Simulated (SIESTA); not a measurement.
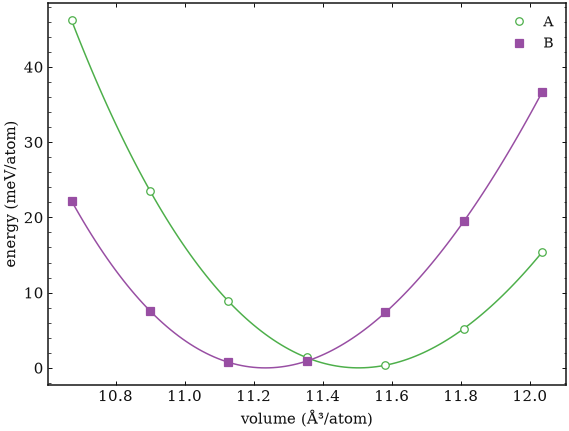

The figure compares two calculations of the energy against volume, each curve from its own zero. The first is for TiO₂, space group I4_1/amd (No. 141).

The cell holds 6 atoms.

Computed with SIESTA 5.4.2: DFT in numerical atomic orbitals with pseudopotentials, no spin polarisation; energies at scaled volumes of the given cell, shape and fractions fixed, counted from the fit's minimum, third-order Birch-Murnaghan fit. Level: LDA.

```json
{"setting": "k mesh", "value": "7×7×7"}
{"setting": "occupations", "value": "Fermi–Dirac"}
{"setting": "smearing width", "value": "0.05 eV"}
{"setting": "potentials", "value": "PseudoDojo 0.4 standard, converted to PSML, two zetas on semicore shells"}
{"setting": "program settings", "value": "basis DZP, mesh cutoff 800 Ry"}
```

In the second, the level changes from LDA to PBEsol.

### Which of A and B is the second calculation, and what did the change do?

A. The equilibrium volume rises from 11.23 to 11.50 Å³/atom (+2.4 %) and the bulk modulus falls from 232 to 217 GPa (−6.5 %).

For both, limits of the calculation: mulliken charges of long orbitals; shape and atomic fractions are frozen while scaling, which makes layered, chain and framework solids too stiff.

V0 and the bulk modulus come from third-order Birch–Murnaghan fits.

Wall time of the runs with 6 atoms in the input: LDA single point (7 runs), 80 s to 1.8 min each; PBEsol single point (7 runs), 2.5 to 4.3 min each; LDA equation of state, 11 min; PBEsol equation of state, 23 min. They ran on one thread of AMD EPYC 7R43 (Zen 3) or Intel Xeon 6975P-C (Granite Rapids). The times give a sense of scale, and aren't a controlled comparison. The hosts were shared with other jobs, which can slow a run.
